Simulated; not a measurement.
**Al: geometry relaxation (part 2 of 2)**

Continued. System: Al (slab, 27 atoms in the cell). Method: DFT PBE+D3(BJ), scalar-relativistic, plane waves, PAW, no spin polarisation; cutoff 420 eV, 3×3×1 k-mesh, Gaussian smearing of 0.1 eV. The structure derives from an entry of the Crystallography Open Database. The input holds or restrains some coordinates. It belongs to a series of runs on one base structure; here: clean slab, lower planes held.

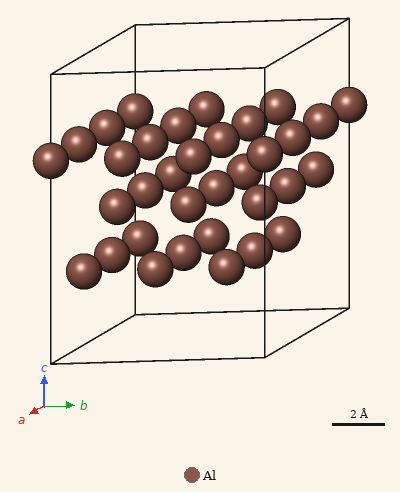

*The geometry at step 2 of the log (spheres-only view of the cell of the calculation, with the vacuum cut short, seen slightly off an axis).*

Log, continued:
```
SCF iter   1: F=—  HF=-14512.244595 eV  |F-HF|=—  |Δ(HF+E_count)|=         —  Δρ=4.64e-6  dr2=1.42e-6  ethr=1.75e-9  p=0.000 e·Å  D=5.01e-5 V/Å  ΔV_dip=-0.00 eV  dr2_dipole=4.65e-7  V_vac-E_F(+/−)=3.76/3.76 eV  ⟨swp⟩=1.0  Hψ=498  notcnv=0
efield: sawtooth ramp at fractional position 0.9800 (handed on by an earlier solve), width 0.0400; the density the first Hamiltonian is built on has a dipole p = 0.000 e·Å; the dipole correction subtracts the counter field D = 5.01e-5 V/Å, which shifts the + side's vacuum level by -0.00 eV against the − side's; the planar-averaged density in the ramp window peaks in size at 4.1e-7 e/Å³
preconditioner: auto → LDOS  [insulator: Δε(μ)=0.107 eV  Ē_g=6.166 eV  σ=0.100 eV  W_gap=0.55  n_scr=100 (ndim 8)  ℏωp=9.4 eV  f_vac=0.528  D(μ)=22.40/eV (n_scr^D=136)  ε∞_Penn≈3.3  β→1.0]
SCF iter   2: F=—  HF=-14512.244637 eV  |F-HF|=—  |Δ(HF+E_count)|=   4.21e-5  Δρ=2.29e-6  dr2=2.27e-7  ethr=1.75e-9  p=0.000 e·Å  D=5.13e-5 V/Å  ΔV_dip=-0.00 eV  dr2_dipole=9.41e-12  V_vac-E_F(+/−)=3.76/3.76 eV  ⟨swp⟩=2.0  Hψ=293  notcnv=0
SCF iter   3: F=-14512.244637 eV  HF=-14512.244637 eV  |F-HF|=1.50e-8  |Δ(HF+E_count)|=   1.98e-7  Δρ=8.32e-7  dr2=5.36e-8  ethr=1.23e-10  p=0.000 e·Å  D=5.60e-5 V/Å  ΔV_dip=-0.00 eV  dr2_dipole=1.67e-8  V_vac-E_F(+/−)=3.76/3.76 eV  ⟨swp⟩=8.0  Hψ=733  notcnv=0
SCF 3 converged in 3 iterations: F = -14512.244637 eV  dr2 = 5.36e-8
relax step   3: F+E_penalty+E_count = -14512.24463738 eV  Δ(F+E_penalty+E_count) = -1.091e-6 eV  max|allowed force component| = 1.662e-2 eV/Å  Δτ_max = 0.0000 Å  (3 SCF iters, accepted)
SCF converged after 3 iterations
Free energy (F): -14512.244637 eV
Harris-Foulkes:  -14512.244637 eV  (|F-HF|=1.50e-8)
Internal energy: -14512.132628 eV  (E = F + TS)
E sigma→0 (E₀):  -14512.188633 eV
Entropy (-TS):   -0.112009 eV (-4.148 meV/atom)
Fermi energy:    0.412118 eV
Dipole field:    D = -0.000013 V/Å  (p = -0.000090 e·Å, saw-weighted, corrected)
Work function:   Φ+ = 3.7593 eV   Φ− = 3.7590 eV
Levels:          The Fermi level and band energies are counted from a zero that moves with the ramp; work functions are not
--- Per-component energies (eV) ---
  E_band       = -310.764138
  E_kinetic    = 591.747352
  E_local      = -14093.387660  (includes V_loc(G=0)·N_el)
  E_nonlocal   = 283.948307
  E_hartree    = 6883.630999
  E_xc         = -1057.809435
  E_vxc        = -761.347641  (∫ρ·V_xc dr)
  E_paw        = -12618.074452  (= ΣΔE_a)
  E_vpaw       = -98.980453  (= ΣTr[D̂ρ^β])
  E_aug_tail   = -0.000057  (compensation charges beyond the density's cutoff)
  E_efield     = 0.000000  (sawtooth field / dipole correction)
  E_vefield    = 0.000068  (∫n·V_field dr)
  E_ewald      = 5504.118783
  E_disp       = -6.306466  (pairwise vdW)
  E_smearing   = -0.112009  (= −TS)
  E_closure    = 0.000000  (closes the sum)
  Σ components = -14512.244637   (vs F -14512.244637, Δ=0.00e0)
--- Forces (eV/Å), atoms counted from 1 ---
  atom   1  Al     0.00000000     0.00000000    -0.02454693
  atom   2  Al     0.00000000     0.00000000    -0.02454693
  atom   3  Al     0.00000000     0.00000000    -0.02454693
  atom   4  Al     0.00000000     0.00000000    -0.02454693
  atom   5  Al     0.00000000     0.00000000    -0.02454693
  atom   6  Al     0.00000000     0.00000000    -0.02454693
  atom   7  Al     0.00000000     0.00000000    -0.02454693
  atom   8  Al     0.00000000     0.00000000    -0.02454693
  atom   9  Al     0.00000000     0.00000000    -0.02454693
  atom  10  Al     0.00000000    -0.00000000     0.00794788
  atom  11  Al     0.00000000    -0.00000000     0.00794788
  atom  12  Al     0.00000000    -0.00000000     0.00794788
  atom  13  Al     0.00000000     0.00000000     0.00794788
  atom  14  Al     0.00000000    -0.00000000     0.00794788
  atom  15  Al     0.00000000    -0.00000000     0.00794788
  atom  16  Al     0.00000000    -0.00000000     0.00794788
  atom  17  Al     0.00000000    -0.00000000     0.00794788
  atom  18  Al     0.00000000    -0.00000000     0.00794788
  atom  19  Al     0.00000000     0.00000000     0.01661982
  atom  20  Al     0.00000000     0.00000000     0.01661982
  atom  21  Al    -0.00000000    -0.00000000     0.01661982
  atom  22  Al     0.00000000     0.00000000     0.01661982
  atom  23  Al     0.00000000     0.00000000     0.01661982
  atom  24  Al    -0.00000000     0.00000000     0.01661982
  atom  25  Al    -0.00000000    -0.00000000     0.01661982
  atom  26  Al     0.00000000    -0.00000000     0.01661982
  atom  27  Al     0.00000000    -0.00000000     0.01661982
  max |Σ_I F_I| component: 1.87e-4 eV/Å
--- Band table (eV) ---
  k-point 0: bands = ["-10.3622", "-8.7107", "-7.6341", "-7.6341", "-7.6341", "-7.6341", "-7.6341", "-7.6341", "-6.1526", "-6.0051", "-6.0051", "-6.0051", "-6.0051", "-6.0051", "-6.0051", "-3.4791", "-3.4791", "-3.4791", "-3.4791", "-3.4791", "-3.4791", "-2.9871", "-2.4071", "-2.4071", "-2.4064", "-2.4064", "-2.2746", "-2.2746", "-1.3038", "-1.3038", "-0.5201", "-0.5201", "-0.5186", "-0.5186", "-0.4541", "-0.4541", "-0.4541", "-0.4541", "-0.4541", "-0.4541", "0.3625", "0.3625", "0.3625", "0.3625", "0.3625", "0.3625", "0.4698", "1.8757", "1.8757", "1.8757", "1.8757", "1.8757", "1.8757", "1.9545", "1.9545", "1.9556", "1.9556", "2.2619", "2.2619", "3.0804", "3.1967", "3.1967", "3.1967", "3.1967", "3.1967", "3.1967", "3.9256", "4.2799"]
  k-point 1: bands = ["-10.0563", "-9.1429", "-8.4071", "-8.2356", "-8.2356", "-7.5006", "-6.6008", "-6.6008", "-6.4396", "-6.4396", "-5.8498", "-5.5521", "-4.9486", "-4.8245", "-4.8245", "-4.6702", "-4.6702", "-4.0595", "-4.0595", "-3.9577", "-3.0922", "-3.0922", "-2.9673", "-2.6983", "-2.3849", "-2.3849", "-2.1088", "-2.1088", "-1.8344", "-1.5809", "-1.0877", "-1.0877", "-0.9774", "-0.9774", "-0.9683", "-0.7665", "-0.7665", "-0.2397", "-0.2397", "0.4702", "0.4702", "0.5874", "0.5874", "0.7569", "0.8129", "0.8129", "1.2361", "1.5814", "1.6727", "1.9821", "1.9821", "2.0042", "2.0042", "2.5098", "2.5098", "2.6982", "2.6982", "2.7633", "2.7633", "2.8301", "2.8301", "3.3743", "3.8095", "3.8095", "3.8692", "3.8712", "3.8712", "4.1306"]
  k-point 2: bands = ["-9.4467", "-9.4467", "-9.4467", "-7.8020", "-7.8020", "-7.8020", "-6.7371", "-6.7371", "-6.7371", "-5.2477", "-5.2477", "-5.2477", "-5.1174", "-5.1174", "-5.1174", "-4.1316", "-4.1316", "-4.1316", "-4.0486", "-4.0486", "-4.0486", "-2.7675", "-2.7675", "-2.7675", "-2.6181", "-2.6181", "-2.6181", "-2.1962", "-2.1962", "-2.1962", "-2.1218", "-2.1218", "-2.1218", "0.0213", "0.0213", "0.0213", "0.2170", "0.2170", "0.2170", "0.3330", "0.3330", "0.3330", "1.2029", "1.2029", "1.2029", "1.2057", "1.2057", "1.2057", "1.3198", "1.3198", "1.3198", "2.4035", "2.4035", "2.4035", "2.9943", "2.9943", "2.9943", "2.9963", "2.9963", "2.9963", "3.0697", "3.0697", "3.0697", "3.8178", "3.8178", "3.8178", "3.9332", "3.9332"]
--- Relaxed structure (3 steps of the walk, 3 accepted, 0 SCFs on fresh bases) ---
  F+E_penalty+E_count = -14512.24463738 eV   max|allowed force component| = 1.662e-2 eV/Å
  atoms:
    - { symbol: Al, position: [0.22222222222222218, 0.11111111111111112, 0.3883710925] }
    - { symbol: Al, position: [0.2222222222222222, 0.4444444444444444, 0.3883710925] }
    - { symbol: Al, position: [0.2222222222222222, 0.7777777777777778, 0.3883710925] }
    - { symbol: Al, position: [0.5555555555555555, 0.11111111111111112, 0.3883710925] }
    - { symbol: Al, position: [0.5555555555555556, 0.4444444444444444, 0.3883710925] }
    - { symbol: Al, position: [0.5555555555555556, 0.7777777777777778, 0.3883710925] }
    - { symbol: Al, position: [0.8888888888888886, 0.11111111111111112, 0.3883710925] }
    - { symbol: Al, position: [0.8888888888888887, 0.44444444444444436, 0.3883710925] }
    - { symbol: Al, position: [0.8888888888888887, 0.7777777777777778, 0.3883710925] }
    - { symbol: Al, position: [0.44444444444444436, 0.22222222222222224, 0.5031420112990023] }
    - { symbol: Al, position: [0.44444444444444436, 0.5555555555555556, 0.5031420112990023] }
    - { symbol: Al, position: [0.44444444444444436, 0.8888888888888888, 0.5031420112990023] }
    - { symbol: Al, position: [0.7777777777777777, 0.2222222222222222, 0.5031420112990023] }
    - { symbol: Al, position: [0.7777777777777777, 0.5555555555555556, 0.5031420112990023] }
    - { symbol: Al, position: [0.7777777777777777, 0.8888888888888887, 0.5031420112990023] }
    - { symbol: Al, position: [0.1111111111111111, 0.22222222222222224, 0.5031420112990023] }
    - { symbol: Al, position: [0.11111111111111119, 0.5555555555555556, 0.5031420112990023] }
    - { symbol: Al, position: [0.1111111111111111, 0.8888888888888888, 0.5031420112990023] }
    - { symbol: Al, position: [0.6666666666666666, 0.33333333333333337, 0.618042468559746] }
    - { symbol: Al, position: [0.6666666666666666, 0.6666666666666666, 0.618042468559746] }
    - { symbol: Al, position: [0.6666666666666666, -4.0389678347315804e-28, 0.618042468559746] }
    - { symbol: Al, position: [2.7755575615628914e-17, 0.33333333333333337, 0.618042468559746] }
    - { symbol: Al, position: [5.551115123125783e-17, 0.6666666666666667, 0.618042468559746] }
    - { symbol: Al, position: [1.157376462604162e-18, -7.417393380506246e-34, 0.618042468559746] }
    - { symbol: Al, position: [0.3333333333333333, 0.3333333333333333, 0.618042468559746] }
    - { symbol: Al, position: [0.33333333333333337, 0.6666666666666667, 0.618042468559746] }
    - { symbol: Al, position: [0.3333333333333333, -2.0194839173657902e-28, 0.618042468559746] }
```

Trajectory as extended XYZ (Å, eV, eV/Å), 3 frames, from step=1 to step=3:
```
27
Lattice="8.4486 0.0000 0.0000 -4.2243 7.3167 0.0000 0.0000 0.0000 20.5989" Properties=species:S:1:pos:R:3:forces:R:3 step=1 energy=-14512.12568
Al    1.4081    0.8130    8.0000    0.0000   0.0000  -0.1769
Al    0.0000    3.2519    8.0000    0.0000   0.0000  -0.1769
Al   -1.4081    5.6908    8.0000    0.0000   0.0000  -0.1769
Al    4.2243    0.8130    8.0000    0.0000   0.0000  -0.1769
Al    2.8162    3.2519    8.0000    0.0000   0.0000  -0.1769
Al    1.4081    5.6908    8.0000    0.0000   0.0000  -0.1769
Al    7.0405    0.8130    8.0000    0.0000   0.0000  -0.1769
Al    5.6324    3.2519    8.0000    0.0000   0.0000  -0.1769
Al    4.2243    5.6908    8.0000    0.0000   0.0000  -0.1769
Al    2.8162    1.6259   10.2994    0.0000   0.0000   0.0000
Al    1.4081    4.0649   10.2994    0.0000   0.0000   0.0000
Al    0.0000    6.5038   10.2994    0.0000   0.0000   0.0000
Al    5.6324    1.6259   10.2994    0.0000   0.0000   0.0000
Al    4.2243    4.0649   10.2994    0.0000   0.0000   0.0000
Al    2.8162    6.5038   10.2994    0.0000   0.0000   0.0000
Al    0.0000    1.6259   10.2994    0.0000   0.0000   0.0000
Al   -1.4081    4.0649   10.2994    0.0000   0.0000   0.0000
Al   -2.8162    6.5038   10.2994    0.0000   0.0000   0.0000
Al    4.2243    2.4389   12.5989    0.0000   0.0000   0.1769
Al    2.8162    4.8778   12.5989    0.0000   0.0000   0.1769
Al    5.6324    0.0000   12.5989    0.0000   0.0000   0.1769
Al   -1.4081    2.4389   12.5989    0.0000   0.0000   0.1769
Al   -2.8162    4.8778   12.5989    0.0000   0.0000   0.1769
Al    0.0000    0.0000   12.5989    0.0000   0.0000   0.1769
Al    1.4081    2.4389   12.5989    0.0000   0.0000   0.1769
Al    0.0000    4.8778   12.5989    0.0000   0.0000   0.1769
Al    2.8162    0.0000   12.5989    0.0000   0.0000   0.1769
27
Lattice="8.4486 0.0000 0.0000 -4.2243 7.3167 0.0000 0.0000 0.0000 20.5989" Properties=species:S:1:pos:R:3:forces:R:3 step=2 energy=-14512.24464
Al    1.4081    0.8130    8.0000    0.0000   0.0000  -0.0245
Al    0.0000    3.2519    8.0000    0.0000   0.0000  -0.0245
Al   -1.4081    5.6908    8.0000    0.0000   0.0000  -0.0245
Al    4.2243    0.8130    8.0000    0.0000   0.0000  -0.0245
Al    2.8162    3.2519    8.0000    0.0000   0.0000  -0.0245
Al    1.4081    5.6908    8.0000    0.0000   0.0000  -0.0245
Al    7.0405    0.8130    8.0000    0.0000   0.0000  -0.0245
Al    5.6324    3.2519    8.0000    0.0000   0.0000  -0.0245
Al    4.2243    5.6908    8.0000    0.0000   0.0000  -0.0245
Al    2.8162    1.6259   10.3642    0.0000   0.0000   0.0079
Al    1.4081    4.0649   10.3642    0.0000   0.0000   0.0079
Al    0.0000    6.5038   10.3642    0.0000   0.0000   0.0079
Al    5.6324    1.6259   10.3642    0.0000   0.0000   0.0079
Al    4.2243    4.0649   10.3642    0.0000   0.0000   0.0079
Al    2.8162    6.5038   10.3642    0.0000   0.0000   0.0079
Al    0.0000    1.6259   10.3642    0.0000   0.0000   0.0079
Al   -1.4081    4.0649   10.3642    0.0000   0.0000   0.0079
Al   -2.8162    6.5038   10.3642    0.0000   0.0000   0.0079
Al    4.2243    2.4389   12.7310    0.0000   0.0000   0.0167
Al    2.8162    4.8778   12.7310    0.0000   0.0000   0.0167
Al    5.6324    0.0000   12.7310    0.0000   0.0000   0.0167
Al   -1.4081    2.4389   12.7310    0.0000   0.0000   0.0167
Al   -2.8162    4.8778   12.7310    0.0000   0.0000   0.0167
Al    0.0000    0.0000   12.7310    0.0000   0.0000   0.0167
Al    1.4081    2.4389   12.7310    0.0000   0.0000   0.0167
Al    0.0000    4.8778   12.7310    0.0000   0.0000   0.0167
Al    2.8162    0.0000   12.7310    0.0000   0.0000   0.0167
27
Lattice="8.4486 0.0000 0.0000 -4.2243 7.3167 0.0000 0.0000 0.0000 20.5989" Properties=species:S:1:pos:R:3:forces:R:3 step=3 energy=-14512.24464
Al    1.4081    0.8130    8.0000    0.0000   0.0000  -0.0245
Al    0.0000    3.2519    8.0000    0.0000   0.0000  -0.0245
Al   -1.4081    5.6908    8.0000    0.0000   0.0000  -0.0245
Al    4.2243    0.8130    8.0000    0.0000   0.0000  -0.0245
Al    2.8162    3.2519    8.0000    0.0000   0.0000  -0.0245
Al    1.4081    5.6908    8.0000    0.0000   0.0000  -0.0245
Al    7.0405    0.8130    8.0000    0.0000   0.0000  -0.0245
Al    5.6324    3.2519    8.0000    0.0000   0.0000  -0.0245
Al    4.2243    5.6908    8.0000    0.0000   0.0000  -0.0245
Al    2.8162    1.6259   10.3642    0.0000   0.0000   0.0079
Al    1.4081    4.0649   10.3642    0.0000   0.0000   0.0079
Al    0.0000    6.5038   10.3642    0.0000   0.0000   0.0079
Al    5.6324    1.6259   10.3642    0.0000   0.0000   0.0079
Al    4.2243    4.0649   10.3642    0.0000   0.0000   0.0079
Al    2.8162    6.5038   10.3642    0.0000   0.0000   0.0079
Al    0.0000    1.6259   10.3642    0.0000   0.0000   0.0079
Al   -1.4081    4.0649   10.3642    0.0000   0.0000   0.0079
Al   -2.8162    6.5038   10.3642    0.0000   0.0000   0.0079
Al    4.2243    2.4389   12.7310    0.0000   0.0000   0.0166
Al    2.8162    4.8778   12.7310    0.0000   0.0000   0.0166
Al    5.6324    0.0000   12.7310    0.0000   0.0000   0.0166
Al   -1.4081    2.4389   12.7310    0.0000   0.0000   0.0166
Al   -2.8162    4.8778   12.7310    0.0000   0.0000   0.0166
Al    0.0000    0.0000   12.7310    0.0000   0.0000   0.0166
Al    1.4081    2.4389   12.7310    0.0000   0.0000   0.0166
Al    0.0000    4.8778   12.7310    0.0000   0.0000   0.0166
Al    2.8162    0.0000   12.7310    0.0000   0.0000   0.0166
```

Summary:

| quantity | value |
| --- | --- |
| outcome | converged under the restraints of the input |
| electrons treated | 81 |
| free energy | −14512.2446 eV |
| work function, top face | 3.76 eV |
| work function, bottom face | 3.76 eV |
| Fermi energy | 0.412 eV |
| gap on the k-point mesh | none (metallic) |
| final volume | 1273.35 Å³ |
| work function (upper face) | 3.76 eV |
| largest force (length of the vector) at the end, held atoms and coordinates included | 0.025 eV/Å |
| hardware | 4 threads of Intel Xeon (Granite Rapids), 32 GiB of memory available, shared host |
| wall time | 13 s (CPU time 48 s) |
| peak memory | 1.6 GiB |
